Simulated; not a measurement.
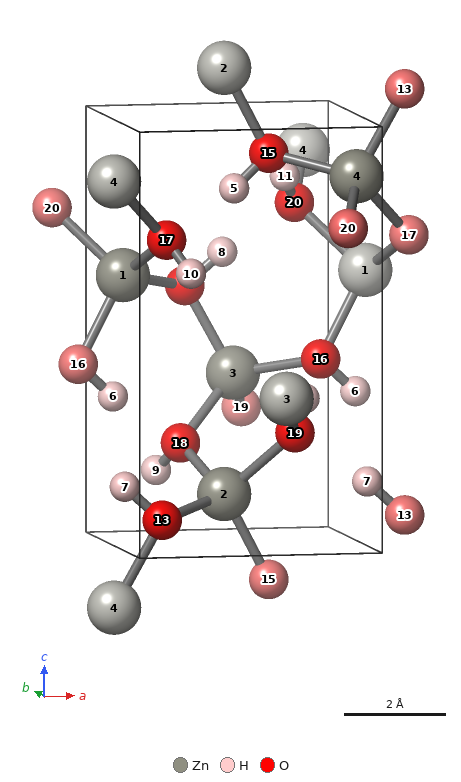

Fig. 1: The structure (ball-and-stick view of the cell of the calculation, seen at an oblique angle; neighbours outside the cell are drawn fainter; atoms are numbered from 1 in the order of the input).

## Run report: ZnH₂O₂, field-gradient calculation (part 1 of 2)

The run: field-gradient calculation of ZnH₂O₂ (P2₁2₁2₁, 20 atoms in the cell). Method and program: DFT, PBE, plane waves, PAW, no spin polarisation.

Figures and captions count atoms from 1; the log counts them from 0 in places.

**What the program printed**
```
Engine: dft, x86_64-unknown-linux-gnu
Pseudopotentials: kind: paw
Pseudopotential: Zn, paw, valence charge 12, recommended cutoff 420 eV (normal), Zn.paw
Pseudopotential: H, paw, valence charge 1, recommended cutoff 420 eV (normal), H.paw
Pseudopotential: O, paw, valence charge 6, recommended cutoff 420 eV (normal), O.paw
Functional definition: PBE
  parameter kappa = 0.804
  parameter beta = 0.06672455060314922
  exchange = pbe_x(kappa = kappa, mu = beta*pi^2/3)
  correlation = pbe_c(beta = beta)
Crystal: 20 atoms, lattice volume = 214.419 Å³
Basis set: ecut = 420 eV, 4225 PW (Γ), exchange–correlation on 72×72×120 points (8 copies of the dense FFT grid, shifted against one another)
Bands: 72, of which v1, the nominal top of the filled ones, is band 52 counted from 1 (51 counted from 0)
Symmetry: 1 space group operations
k-points: 31 of 60 (time reversal used)
Non-local potential: Zn, projectors of the file, l = 0: 2, l = 1: 2, l = 2: 3, l = 3: 1
Non-local potential: H, projectors of the file, l = 0: 2, l = 1: 1
Non-local potential: O, projectors of the file, l = 0: 2, l = 1: 2, l = 2: 1
PAW form: soft (Blöchl's): semilocal exchange-correlation on the pseudo side does not see the compensation charge
PAW one-centre angular grid: Zn, 590 points (default); XC on 64 Gauss nodes
PAW one-centre angular grid: H, 110 points (default); XC on 64 Gauss nodes
PAW one-centre angular grid: O, 110 points (default); XC on 64 Gauss nodes
Initial density: superposition of atomic densities (neutral atoms: chi_scale 0, normalization atom), corrected by the library's trained network
Initial wavefunctions: pseudopotential atomic-orbital guess
Functional: x = pbe(κ = 0.804, μ = 0.2195149727645171), c = pbe(β = 0.06672455060314922)
SCF iter   1: F=—  HF=-17946.863676 eV  |F-HF|=—  |Δ(HF+E_count)|=         —  Δρ=1.81e-3  dr2=5.85e-3  ethr=1.77e-3  ⟨swp⟩=6.0  Hψ=9641  notcnv=0  defer=101
preconditioner: auto → Resta (q_TF=auto, 2.418 Å⁻¹)  ε∞=4.0  [insulator: Δε(μ)=3.014 eV  Ē_g=14.899 eV  σ=0.020 eV  W_gap=1.00  n_scr=46 (ndim 8)  ℏωp=25.9 eV  f_vac=0.222  D(μ)=0.00/eV (n_scr^D=0)  ε∞_Penn≈4.0]
SCF iter   2: F=—  HF=-17946.857253 eV  |F-HF|=—  |Δ(HF+E_count)|=   6.42e-3  Δρ=1.07e-3  dr2=1.12e-3  ethr=5.62e-6  ⟨swp⟩=2.0  Hψ=4355  notcnv=0  defer=450
SCF iter   3: F=—  HF=-17946.856867 eV  |F-HF|=—  |Δ(HF+E_count)|=   3.86e-4  Δρ=4.43e-4  dr2=3.28e-4  ethr=1.07e-6  ⟨swp⟩=2.0  Hψ=3138  notcnv=0  defer=450
SCF iter   4: F=—  HF=-17946.856993 eV  |F-HF|=—  |Δ(HF+E_count)|=   1.26e-4  Δρ=1.43e-4  dr2=3.53e-5  ethr=3.15e-7  ⟨swp⟩=2.0  Hψ=3528  notcnv=0  defer=450
SCF iter   5: F=—  HF=-17946.857067 eV  |F-HF|=—  |Δ(HF+E_count)|=   7.40e-5  Δρ=7.76e-5  dr2=9.15e-6  ethr=3.39e-8  ⟨swp⟩=2.0  Hψ=3146  notcnv=0  defer=450
SCF iter   6: F=—  HF=-17946.857072 eV  |F-HF|=—  |Δ(HF+E_count)|=   5.13e-6  Δρ=1.86e-5  dr2=1.05e-6  ethr=8.80e-9  ⟨swp⟩=2.0  Hψ=3146  notcnv=0  defer=450
SCF iter   7: F=—  HF=-17946.857074 eV  |F-HF|=—  |Δ(HF+E_count)|=   1.30e-6  Δρ=1.04e-5  dr2=1.83e-7  ethr=1.01e-9  ⟨swp⟩=2.0  Hψ=3155  notcnv=0  defer=450
SCF iter   8: F=-17946.857074 eV  HF=-17946.857074 eV  |F-HF|=1.16e-8  |Δ(HF+E_count)|=   1.32e-7  Δρ=6.63e-6  dr2=7.59e-8  ethr=9.62e-11  ⟨swp⟩=15.9  Hψ=18326  notcnv=0
SCF 1 converged in 8 iterations: F = -17946.857074 eV  dr2 = 7.59e-8
  greatest PAW one-centre occupation: 0.988 electrons in one spin orbital (limit 2), on the Zn atom at site 1 (counted from 0), in its partial waves of l = 2
```

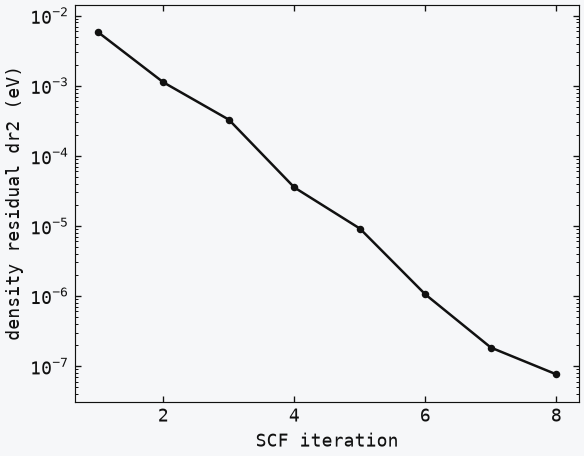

Fig. 2: Convergence of the self-consistent field: density residual dr2 against the SCF iteration. The residual falls at every step.

```
SCF converged after 8 iterations
Free energy (F): -17946.857074 eV
Harris-Foulkes:  -17946.857074 eV  (|F-HF|=1.16e-8)
Internal energy: -17946.857074 eV  (E = F + TS)
E sigma→0 (E₀):  -17946.857074 eV
Fermi energy:    3.226222 eV
--- Per-component energies (eV) ---
  E_band       = -390.661135
  E_kinetic    = 2033.903258
  E_local      = -12614.770824  (includes V_loc(G=0)·N_el)
  E_nonlocal   = 2878.381399
  E_hartree    = 5134.828159
  E_xc         = -1202.839792
  E_vxc        = -1043.475537  (∫ρ·V_xc dr)
  E_paw        = -8602.658647  (= ΣΔE_a)
  E_vpaw       = -1914.364727  (= ΣTr[D̂ρ^β])
  E_aug_tail   = 0.009128  (compensation charges beyond the density's cutoff)
  E_ewald      = -5573.709755
  E_smearing   = -0.000000  (= −TS)
  E_closure    = -0.000000  (closes the sum)
  Σ components = -17946.857074   (vs F -17946.857074, Δ=0.00e0)
--- Forces (eV/Å), atoms counted from 1 ---
  atom   1  Zn    -0.00654637    -0.00895379     0.00117209
  atom   2  Zn     0.00654366     0.00895339     0.00116610
  atom   3  Zn    -0.00654690     0.00895425    -0.00117052
  atom   4  Zn     0.00654357    -0.00895423    -0.00116599
  atom   5  H     -0.00407049     0.00590367     0.00515088
  atom   6  H      0.00404978    -0.00590976     0.00517216
  atom   7  H     -0.00406617    -0.00590512    -0.00515607
  atom   8  H      0.00405685     0.00590819    -0.00516559
  atom   9  H     -0.00162074    -0.00850606    -0.00919444
  atom  10  H      0.00160381     0.00854410    -0.00915912
  atom  11  H     -0.00162434     0.00849836     0.00920143
  atom  12  H      0.00160635    -0.00853861     0.00916571
  atom  13  O     -0.00853231     0.00601948     0.01296881
  atom  14  O      0.00855123    -0.00602822     0.01298275
  atom  15  O     -0.00852567    -0.00601592    -0.01296204
  atom  16  O      0.00855929     0.00603176    -0.01298892
  atom  17  O      0.00197645     0.00247624     0.00634394
  atom  18  O     -0.00197188    -0.00251212     0.00639286
  atom  19  O      0.00197611    -0.00248471    -0.00635340
  atom  20  O     -0.00196894     0.00251898    -0.00640005
  max |Σ_I F_I| component: 6.71e-6 eV/Å
--- Stress (GPa, compression-positive) ---
        0.225825       0.000005       0.000008
        0.000005       0.132481      -0.000020
        0.000008      -0.000020       0.980916
  P = ⅓ Tr σ = 0.4464 GPa (4.464 kbar)
--- PAW observables at the nuclei: V_zz in 10²¹ V/m², potentials from the cell's mean, atoms counted from 1 ---
  atom   1  Zn V_zz =    -1.523582   η = 0.3817   by run symmetry: not_imposed   C_q = -4.4945 MHz
            electrostatic potential = -3939.154404 V   contact ρ = 166589.107145 e/Å³
  atom   2  Zn V_zz =    -1.523606   η = 0.3818   by run symmetry: not_imposed   C_q = -4.4946 MHz
            electrostatic potential = -3939.154403 V   contact ρ = 166589.107263 e/Å³
  atom   3  Zn V_zz =    -1.523589   η = 0.3817   by run symmetry: not_imposed   C_q = -4.4945 MHz
            electrostatic potential = -3939.154393 V   contact ρ = 166589.107180 e/Å³
  atom   4  Zn V_zz =    -1.523607   η = 0.3818   by run symmetry: not_imposed   C_q = -4.4946 MHz
            electrostatic potential = -3939.154398 V   contact ρ = 166589.107270 e/Å³
  atom   5  H  V_zz =    +2.937856   η = 0.0485   by run symmetry: not_imposed   C_q = +0.2030 MHz
            electrostatic potential = -36.305527 V   contact ρ = 2.810844 e/Å³
  atom   6  H  V_zz =    +2.937824   η = 0.0485   by run symmetry: not_imposed   C_q = +0.2030 MHz
            electrostatic potential = -36.305550 V   contact ρ = 2.810839 e/Å³
  atom   7  H  V_zz =    +2.937849   η = 0.0485   by run symmetry: not_imposed   C_q = +0.2030 MHz
            electrostatic potential = -36.305533 V   contact ρ = 2.810843 e/Å³
  atom   8  H  V_zz =    +2.937830   η = 0.0485   by run symmetry: not_imposed   C_q = +0.2030 MHz
            electrostatic potential = -36.305540 V   contact ρ = 2.810839 e/Å³
  atom   9  H  V_zz =    +3.007411   η = 0.0449   by run symmetry: not_imposed   C_q = +0.2078 MHz
            electrostatic potential = -36.250722 V   contact ρ = 2.805221 e/Å³
  atom  10  H  V_zz =    +3.007375   η = 0.0449   by run symmetry: not_imposed   C_q = +0.2078 MHz
            electrostatic potential = -36.250756 V   contact ρ = 2.805215 e/Å³
  atom  11  H  V_zz =    +3.007418   η = 0.0449   by run symmetry: not_imposed   C_q = +0.2078 MHz
            electrostatic potential = -36.250715 V   contact ρ = 2.805222 e/Å³
  atom  12  H  V_zz =    +3.007383   η = 0.0449   by run symmetry: not_imposed   C_q = +0.2078 MHz
            electrostatic potential = -36.250750 V   contact ρ = 2.805216 e/Å³
  atom  13  O  V_zz =    +7.432897   η = 0.9032   by run symmetry: not_imposed   C_q = -4.5974 MHz
            electrostatic potential = -618.011689 V   contact ρ = 2155.650654 e/Å³
  atom  14  O  V_zz =    +7.432911   η = 0.9032   by run symmetry: not_imposed   C_q = -4.5974 MHz
            electrostatic potential = -618.011913 V   contact ρ = 2155.650711 e/Å³
  atom  15  O  V_zz =    +7.432888   η = 0.9032   by run symmetry: not_imposed   C_q = -4.5974 MHz
            electrostatic potential = -618.011608 V   contact ρ = 2155.650634 e/Å³
  atom  16  O  V_zz =    +7.432926   η = 0.9032   by run symmetry: not_imposed   C_q = -4.5974 MHz
            electrostatic potential = -618.011968 V   contact ρ = 2155.650725 e/Å³
  atom  17  O  V_zz =    +8.007187   η = 0.9106   by run symmetry: not_imposed   C_q = -4.9526 MHz
            electrostatic potential = -617.961231 V   contact ρ = 2155.354373 e/Å³
  atom  18  O  V_zz =    +8.007120   η = 0.9106   by run symmetry: not_imposed   C_q = -4.9526 MHz
            electrostatic potential = -617.960865 V   contact ρ = 2155.354277 e/Å³
  atom  19  O  V_zz =    +8.007172   η = 0.9106   by run symmetry: not_imposed   C_q = -4.9526 MHz
            electrostatic potential = -617.961150 V   contact ρ = 2155.354351 e/Å³
  atom  20  O  V_zz =    +8.007108   η = 0.9106   by run symmetry: not_imposed   C_q = -4.9526 MHz
            electrostatic potential = -617.960790 V   contact ρ = 2155.354259 e/Å³
--- Band table (eV; the first three rows and the last of 31) ---
  k-point 0: bands = ["-16.6824", "-16.4502", "-16.0324", "-15.8557", "-15.8513", "-15.8112", "-15.4263", "-15.3983", "-4.3354", "-4.3159", "-4.1830", "-3.9000", "-3.8540", "-3.6752", "-3.5734", "-3.3591", "-2.9828", "-2.9471", "-2.8719", "-2.8420", "-2.8280", "-2.8071", "-2.7393", "-2.4095", "-2.3569", "-2.1958", "-2.1152", "-2.0971", "-2.0593", "-1.9877", "-1.9365", "-1.9042", "-1.6857", "-1.6399", "-1.3890", "-1.3687", "-1.2944", "-0.6515", "-0.2392", "-0.0735", "0.0234", "0.3682", "0.5851", "0.6636", "0.7306", "0.8016", "0.8558", "1.1024", "1.2245", "1.3189", "1.6610", "1.7126", "4.7183", "7.6094", "7.8469", "9.8021", "9.8137", "9.9289", "10.6148", "10.9930", "11.1240", "11.6398", "12.0073", "12.0409", "12.5084", "12.7163", "12.7358", "13.1087", "13.4095", "13.5985", "13.9396", "13.9520"]
```

The run behind this (20 atoms in its input) took 3.4 min of wall time on one thread of AMD EPYC 7571. Command: `dft run input.yaml --threads 1 --pin off --max-ram 3072MiB --backend cpu --events-out ev --progress --plain --runs-dir out`. The host was shared, so the time is rough. The program was a development build.
